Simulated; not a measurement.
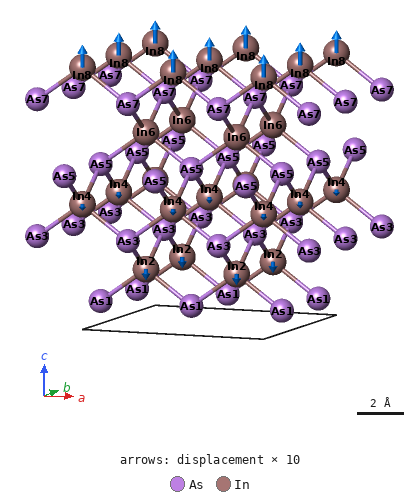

A relaxation of a slab of composition InAs (cut from the F-43m phase). The starting structure is drawn; blue arrows show the displacements, 10 times their true length.

Style: ball-and-stick. Shown: the 2 × 2 repeat of the cell, outlined in the plane, without the vacuum, slightly off an axis.

Case: (1 0 0) slab, atoms relaxed. The slab is the (1 0 0) face of InAs.

These are results of an electronic-structure code, DFT PBEsol, scalar-relativistic, plane waves, PAW, not measurements.

Input file:
```yaml
crystal:
  lattice:
    - [4.3044884346, 0.0, 0.0]
    - [0.0, 4.3044884346, 0.0]
    - [0.0, 0.0, 25.6530653659]
  atoms:
    - { symbol: As, position: [0.0, 0.5, 0.2923627213] }
    - { symbol: In, position: [0.5, 0.5, 0.3516876581] }
    - { symbol: As, position: [0.5, 0.0, 0.4110125948] }
    - { symbol: In, position: [0.0, 0.0, 0.4703375316] }
    - { symbol: As, position: [0.0, 0.5, 0.5296624684] }
    - { symbol: In, position: [0.5, 0.5, 0.5889874052] }
    - { symbol: As, position: [0.5, 0.0, 0.6483123419] }
    - { symbol: In, position: [0.0, 0.0, 0.7076372787] }
basis:
  ecutwfc: 420
kpoints:
  mp_grid: { grid: [8, 8, 1] }
hamiltonian:
  xc: pbesol
scf:
  occupations: { method: gaussian, width: 0.1 }
output:
  forces: true
  eigenvalues: true
  write_density: true
  write_potential: true
  elf: true
  volumetric_format: npy
relax:
  adjacent_minimum: "off"
  f_tol: 0.02
  max_steps: 60
efield:
  axis: 3
  dipole_correction: true
  ramp_width: 0.04
```

Launched with:
```bash
dft run input.yaml --threads 1 --pin off --max-ram 2560MiB --backend cpu --events-out ev --progress --plain --runs-dir out
```

### Atoms of which element are displaced furthest, and by how much?

Indium: up to 0.10 Å, against 0.01 Å for arsenic.

### What did the optimiser do to the structure, and how much energy did it gain?

The largest move relative to the structure's centre is that of In8, 0.10 Å along the normal (+c). By element the largest moves are In 0.10 Å, As 0.01 Å. The cell stays as it was. Among the contacts that change: As7–In8 2.636 → 2.697 Å, In2–As3 2.636 → 2.670 Å, As1–In2 2.636 → 2.612 Å, In4–As5 2.636 → 2.651 Å. Among the angles between lasting bonds that change: In8–As7–In8 109.5° → 105.9°, As7–In8–As7 109.5° → 105.9°, As3–In2–As3 109.5° → 107.4°. After 3 geometry steps the energy has fallen by 37.8 meV per cell of the calculation. Largest force component: 0.45 eV/Å at the start, 0.0011 eV/Å at the end. The run took 6.3 min on 1 thread of Intel(R) Xeon(R) Platinum 8259CL CPU @ 2.50GHz (Skylake/Cascade Lake), on a shared host, peak memory 1.1 GiB.
